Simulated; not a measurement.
Geometry relaxation of W (part 2 of 2)

W (2 atoms in the cell); DFT PBE, scalar-relativistic, plane waves, PAW, spin-polarised; cutoff 420 eV, 1×1×15 k-mesh, Gaussian smearing of 0.05 eV, collinear spins. The structure derives from an entry of the Crystallography Open Database. It belongs to a series of runs on one base structure; here: zigzag chain of atoms.

Geometry of the input (Å; fractional positions):
```
10.1000  0.0000  0.0000
0.0000  9.3000  0.0000
0.0000  0.0000  4.4664
W  0.4447  0.5000  0.0000
W  0.5553  0.5000  0.5000
```

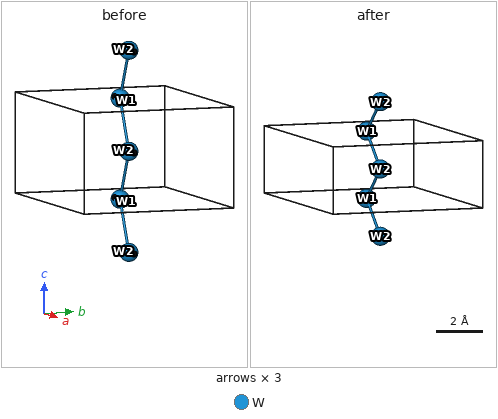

Figure 1. Before (left) and after (right) the relaxation, at one scale (ball-and-stick view of the cell of the calculation, with the vacuum cut short, with bonded neighbours outside it, seen slightly off an axis). The black arrows give the displacements (without the part carried along by the change of the cell), magnified 3 times. The largest moves relative to the cell, 0.32 Å, are those of W1 and W2. Along the periodic axis the drawn cell goes c 4.466 → 2.975 Å (−33.4 %). Distances before and after: W1–W2 2.497 → 2.297 Å. Among the angles that change: W2–W1–W2 126.9° → 80.7°. Over 10 geometry steps the energy falls by 1729 meV per atom. Largest force component: 0.43 eV/Å at the start, 0.0091 eV/Å at the end. A last SCF at the same geometry on a re-selected plane-wave basis shifts the energy by +0.7 meV per atom. (Atoms are counted from 1 in the order of the input.)

```
basis re-selected at this cell: Δ(F+E_penalty+E_count) = +1.427e-3 eV, ΔP = -0.005 GPa vs the last step (what re-selecting the basis moved, of the pressure what is left beyond the Pulay correction that the steps carried, after the strain that the cell walked since its last selection, with what the two solves' SCF thresholds leave and, on support functions, any second-order correction that the steps lacked; it is no measure of the basis error at this ecutwfc). The dense FFT grid was sized anew with the basis: this SCF ran on 72×64×20 points, the steps before it on 72×64×30, so part of this shift can come from that change (see relax.cell in the input reference). This SCF's stress stands 4.29e-3 GPa from its target on what of the cell is left free (relax.cell.stress_tol is 3.00e-2 GPa) and its largest allowed force component is 9.05e-3 eV/Å (relax.f_tol is 1.00e-2 eV/Å): within both
WARN: The output density's exchange-correlation potential varies sharply where the density is thin. Do not read a vacuum level from v_tot or v_xc, or from such a field of the output density. On a cell that repeats whose density bears no net charge and no dipole along the vacuum's axis use v_es (v_loc + v_h of the components); under efield.dipole_correction with no amplitude use v_es + v_field, which holds any external_charges[].barrier, or the levels of the report's work_function block, which leave it out; under a non-zero efield.amplitude the vacuum is tilted and has no level; on a cell that repeats and bears such a dipole with no correction it is tilted too, and efield.dipole_correction with no amplitude gives each side of its ramp a level where efield: is served; in a cell that repeats whose density bears a net charge (total_charge, or a fill off its count) it is curved and has none; of a slab under crystal.periodic whose density bears no net charge use v_es, which has a level on each side, short of where the two are joined; of another it falls or rises all the way out and has none; of a slab beside external_charges read slab_vacuum_level instead, which it has where they leave it neutral. The grid or the basis barely resolves most such structure, and the values can differ between equally converged runs; as a rule a tighter scf.convergence.dr2_threshold does not remove it. Where the density itself ripples (under the LDA too) a higher basis.ecutwfc lessens it. The files hold the spikes' plane waves up to the density's cutoff. Files: v_tot_of_output_density and the like, and their columns of v_z.tsv (output.write_potential); v_xc_of_output_density and the like, and their columns of v_comp_z.tsv (output.write_potential_components). Measured: with its Gaussian average of σ = 0.25 Å subtracted twice, the exchange-correlation potential is over 0.1 eV at 3778 of the grid points where the equally averaged density (valence and model cores) is under 1e-3 e/Å³, and 0.653 eV at the most among them, at an averaged density of 6.8e-5 e/Å³. The input density's (outcome.potential() and, of a run that writes arrays, v_tot and v_xc) is over 0.1 eV, so measured, at 3782 points of its own thin density, 0.653 eV at the most. See output.write_potential in the manual, Limitations
SCF converged after 8 iterations
Magnetization: -0.0000 μB (14.0000 up, 14.0000 down)
Absolute magnetization: 0.0000 μB (∫|ρ↑−ρ↓|, with the PAW one-centre terms)
Spin contamination: 0.0000 ħ² per cell (⟨S²⟩ above its minimum at these occupations)
Per-site moments (μB) at R_I (Å): [(5.590880758980176e-10, 0.947535293253493), (5.590881181272434e-10, 0.947535293253493)]
Free energy (F): -20762.039154 eV
Harris-Foulkes:  -20762.039154 eV  (|F-HF|=7.28e-12)
Internal energy: -20762.037600 eV  (E = F + TS)
E sigma→0 (E₀):  -20762.038377 eV
Entropy (-TS):   -0.001554 eV (-0.777 meV/atom)
Fermi energy:    -0.801365 eV
--- Per-component energies (eV) ---
  E_band       = -800.995772
  E_kinetic    = 893.166540
  E_local      = -7707.411725  (includes V_loc(G=0)·N_el)
  E_nonlocal   = 11.671562
  E_hartree    = 3360.114877
  E_xc         = -525.752422
  E_vxc        = -466.744067  (∫ρ·V_xc dr)
  E_paw        = -17127.146511  (= ΣΔE_a)
  E_vpaw       = -251.907742  (= ΣTr[D̂ρ^β])
  E_aug_tail   = -0.000123  (compensation charges beyond the density's cutoff)
  E_ewald      = 333.320201
  E_smearing   = -0.001554  (= −TS)
  E_closure    = -0.000000  (closes the sum)
  Σ components = -20762.039154   (vs F -20762.039154, Δ=0.00e0)
--- Forces (eV/Å), atoms counted from 1 ---
  atom   1  W     -0.00905462     0.00000000    -0.00000000
  atom   2  W      0.00905462     0.00000000     0.00000000
  max |Σ_I F_I| component: 0.00e0 eV/Å
--- Stress (GPa, compression-positive) ---
        0.080362      -0.000000      -0.000000
       -0.000000      -0.029007      -0.000000
       -0.000000      -0.000000       0.004292
  P = ⅓ Tr σ = 0.0185 GPa (0.185 kbar)
--- Band table (eV; the first three rows and the last of 16) ---
  k-point 0 ↑: bands = ["-74.7253", "-74.2921", "-39.8652", "-39.2373", "-39.0837", "-38.6071", "-37.9629", "-37.9565", "-5.8920", "-5.7296", "-2.8283", "-2.6424", "-2.5293", "-1.3820", "-0.2779", "-0.1670", "0.3498", "0.3772", "0.6179", "2.4571"]
  k-point 1 ↑: bands = ["-74.7198", "-74.2959", "-39.8674", "-39.2772", "-39.0769", "-38.6105", "-37.9711", "-37.9385", "-5.7494", "-5.5785", "-2.8381", "-2.8352", "-2.4760", "-1.1522", "-0.8647", "0.3072", "0.3857", "0.4518", "0.6776", "2.5027"]
  k-point 2 ↑: bands = ["-74.7034", "-74.3073", "-39.8748", "-39.3824", "-39.0569", "-38.6210", "-37.9914", "-37.8963", "-5.3355", "-5.1338", "-3.1816", "-2.8778", "-2.3211", "-1.5016", "-0.7066", "0.2144", "0.6743", "0.8610", "0.9293", "2.0173"]
  k-point 7 ↓: bands = ["-74.5113", "-74.4659", "-39.9670", "-39.9441", "-38.8316", "-38.7815", "-37.9398", "-37.8912", "-3.5153", "-3.4811", "-3.4192", "-3.0997", "-0.9569", "-0.7364", "0.0658", "0.1701", "1.1005", "1.4648", "3.2681", "3.3602"]
--- Relaxed structure (11 steps of the walk, 11 accepted, 1 SCFs on fresh bases) ---
  F+E_penalty+E_count = -20762.03915450 eV   max|allowed force component| = 9.055e-3 eV/Å   (the final SCF, on the basis selected at the relaxed cell)
  cell:  # Å, volume = 279.4359 Å³
    - [10.1, 0.0, 0.0]
    - [0.0, 9.3, 0.0]
    - [0.0, 0.0, 2.974938143886268]
  atoms:
    - { symbol: W, position: [0.4133465565602099, 0.5, 0.0] }
    - { symbol: W, position: [0.5866534434397901, 0.5, 0.5000000000000001] }
--- Löwdin populations: 2 sites ---
  site symbol       q [e]    m [muB]
     0      W     13.9356    -0.0000
     1      W     13.9356    -0.0000
  spilling = 0.004602 (of n_electrons = 28.000000)
```

File populations.tsv
```
# site	symbol	l	j	q_up	q_dn
# orbitals = lowdin
# n_electrons = 28.000000
# spilling = 0.004602
0	W	0_5S	-	0.984989	0.984989
0	W	0_6S	-	0.596414	0.596414
0	W	1_5P	-	2.983829	2.983829
0	W	2_5D	-	2.402554	2.402554
1	W	0_5S	-	0.984989	0.984989
1	W	0_6S	-	0.596414	0.596414
1	W	1_5P	-	2.983829	2.983829
1	W	2_5D	-	2.402554	2.402554
```

Trajectory as extended XYZ (Å, eV, eV/Å), 12 frames, from step=1 to step=12
```
2
Lattice="10.1000 0.0000 0.0000 0.0000 9.3000 0.0000 0.0000 0.0000 4.4664" Properties=species:S:1:pos:R:3:forces:R:3 step=1 energy=-20758.58325 pressure_GPa=-1.58
W     4.4917    4.6500    0.0000    0.4263   0.0000   0.0000
W     5.6083    4.6500    2.2332   -0.4263   0.0000   0.0000
2
Lattice="10.1000 0.0000 0.0000 0.0000 9.3000 0.0000 0.0000 0.0000 4.2442" Properties=species:S:1:pos:R:3:forces:R:3 step=2 energy=-20759.08002 pressure_GPa=-0.94
W     4.4857    4.6500    0.0000   -0.6437   0.0000   0.0000
W     5.6143    4.6500    2.1221    0.6437   0.0000   0.0000
2
Lattice="10.1000 0.0000 0.0000 0.0000 9.3000 0.0000 0.0000 0.0000 4.0232" Properties=species:S:1:pos:R:3:forces:R:3 step=3 energy=-20759.88922 pressure_GPa=-1.35
W     4.3790    4.6500    0.0000   -1.2378   0.0000   0.0000
W     5.7210    4.6500    2.0116    1.2378   0.0000   0.0000
2
Lattice="10.1000 0.0000 0.0000 0.0000 9.3000 0.0000 0.0000 0.0000 3.8051" Properties=species:S:1:pos:R:3:forces:R:3 step=4 energy=-20760.34590 pressure_GPa=-2.73
W     4.2545    4.6500    0.0000    2.9761   0.0000   0.0000
W     5.8455    4.6500    1.9026   -2.9761   0.0000   0.0000
2
Lattice="10.1000 0.0000 0.0000 0.0000 9.3000 0.0000 0.0000 0.0000 3.5876" Properties=species:S:1:pos:R:3:forces:R:3 step=5 energy=-20761.10234 pressure_GPa=-1.19
W     4.2927    4.6500    0.0000   -0.2824   0.0000   0.0000
W     5.8073    4.6500    1.7938    0.2824   0.0000   0.0000
2
Lattice="10.1000 0.0000 0.0000 0.0000 9.3000 0.0000 0.0000 0.0000 3.3686" Properties=species:S:1:pos:R:3:forces:R:3 step=6 energy=-20761.55050 pressure_GPa=-0.84
W     4.2573    4.6500    0.0000   -0.3551   0.0000   0.0000
W     5.8427    4.6500    1.6843    0.3551   0.0000   0.0000
2
Lattice="10.1000 0.0000 0.0000 0.0000 9.3000 0.0000 0.0000 0.0000 3.1511" Properties=species:S:1:pos:R:3:forces:R:3 step=7 energy=-20761.89354 pressure_GPa=-0.40
W     4.2148    4.6500    0.0000   -0.6122   0.0000   0.0000
W     5.8852    4.6500    1.5755    0.6122   0.0000   0.0000
2
Lattice="10.1000 0.0000 0.0000 0.0000 9.3000 0.0000 0.0000 0.0000 2.9278" Properties=species:S:1:pos:R:3:forces:R:3 step=8 energy=-20762.01854 pressure_GPa=-0.05
W     4.1549    4.6500    0.0000    0.7201   0.0000   0.0000
W     5.9451    4.6500    1.4639   -0.7201   0.0000   0.0000
2
Lattice="10.1000 0.0000 0.0000 0.0000 9.3000 0.0000 0.0000 0.0000 2.9959" Properties=species:S:1:pos:R:3:forces:R:3 step=9 energy=-20762.03793 pressure_GPa=-0.06
W     4.1793    4.6500    0.0000   -0.1190   0.0000   0.0000
W     5.9207    4.6500    1.4979    0.1190   0.0000   0.0000
2
Lattice="10.1000 0.0000 0.0000 0.0000 9.3000 0.0000 0.0000 0.0000 2.9677" Properties=species:S:1:pos:R:3:forces:R:3 step=10 energy=-20762.04007 pressure_GPa=0.01
W     4.1718    4.6500    0.0000    0.1174   0.0000   0.0000
W     5.9282    4.6500    1.4839   -0.1174   0.0000   0.0000
2
Lattice="10.1000 0.0000 0.0000 0.0000 9.3000 0.0000 0.0000 0.0000 2.9749" Properties=species:S:1:pos:R:3:forces:R:3 step=11 energy=-20762.04058 pressure_GPa=0.02
W     4.1748    4.6500    0.0000   -0.0090   0.0000   0.0000
W     5.9252    4.6500    1.4875    0.0090   0.0000   0.0000
2
Lattice="10.1000 0.0000 0.0000 0.0000 9.3000 0.0000 0.0000 0.0000 2.9749" Properties=species:S:1:pos:R:3:forces:R:3 step=12 energy=-20762.03915 pressure_GPa=0.02
W     4.1748    4.6500    0.0000   -0.0091   0.0000   0.0000
W     5.9252    4.6500    1.4875    0.0091   0.0000   0.0000
```

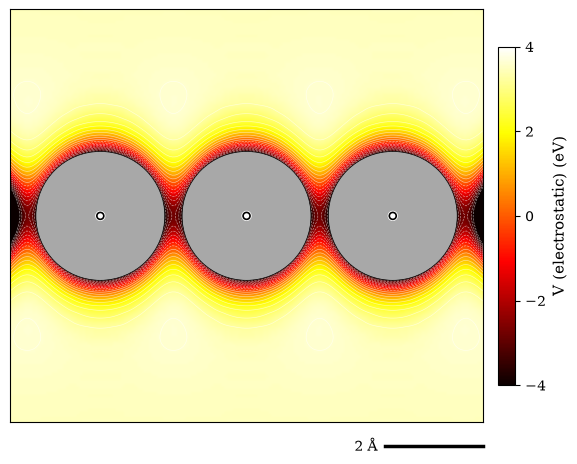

Figure 2. Electrostatic potential energy of an electron on the (100) plane of the calculation cell, a cut from vacuum to vacuum. Circles mark the nuclei in the plane (W). Grey discs, where drawn, cover atomic cores. The plane passes through W nuclei. The plotted fields are those of the smooth pseudo-waves, so they aren't physical inside the PAW spheres.

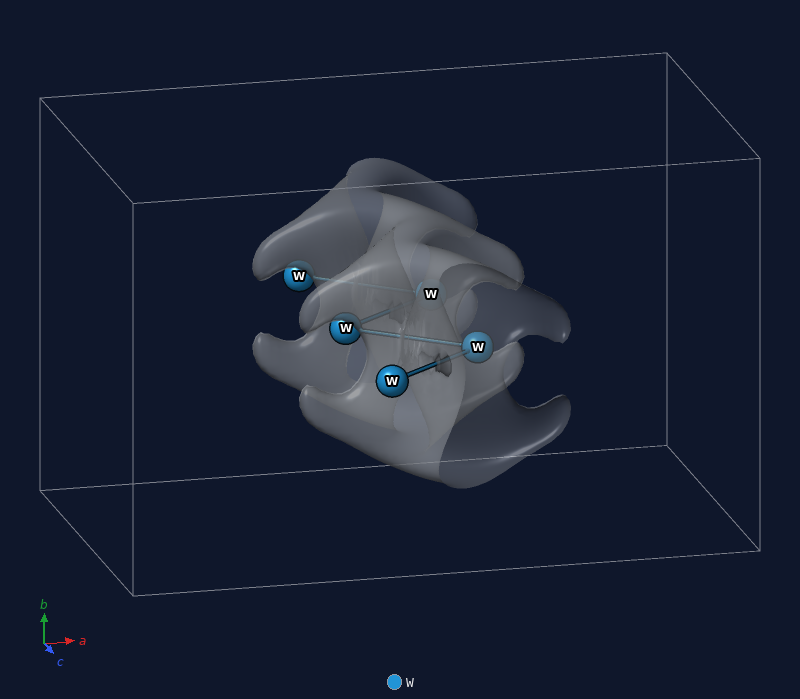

Figure 3. Isosurface of the electron localisation function at 0.4 (grey), seen from the side, at a tilt. Only the valence region is drawn (cores and ρ < 0.01 e/Å³ removed). Sticks mark near contacts. Counts are for one cell; the picture repeats the cell along the surface. Profiles from the grid: W–W (2.30 Å): the ELF is about 0.40 at the midpoint, as expected for metallic bonding.

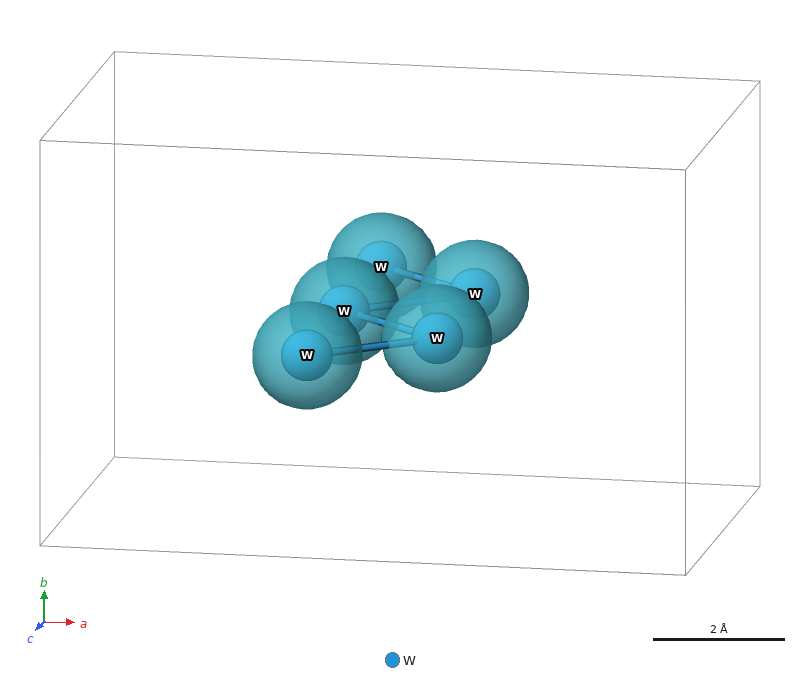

Figure 4. Isosurface of the valence charge density (pseudo) at 1.5 e/Å³ (cyan), seen from the side, at a tilt. Sticks mark near contacts. At this value the density breaks into separate islands; it holds about 60 % of the electrons treated as valence (semicore included). It is pinched off along the W–W (2.30 Å) contacts. On the grid the lowest density along these lines, outside the cores, is 0.95 e/Å³ (W–W, 2.30 Å).

Results in brief

- outcome: converged
- electrons treated: 28
- free energy: −20762.0392 eV
- Fermi energy: −0.801 eV
- gap on the k-point mesh: none (metallic)
- net moment of the cell: 0.00 μB
- integrated absolute moment: 0.00 μB
- final volume: 279.44 Å³
- largest force (length of the vector) at the end: 0.009 eV/Å
- hardware: 2 threads of Arm Neoverse V1, 24 GiB of memory available, shared host
- wall time: 82 s (CPU time 2.7 min)
- peak memory: 0.62 GiB

The program warns: starting moments were lost or changed; the exchange-correlation potential is rough where the density is thin. Spin–orbit coupling is left out, which matters for W.
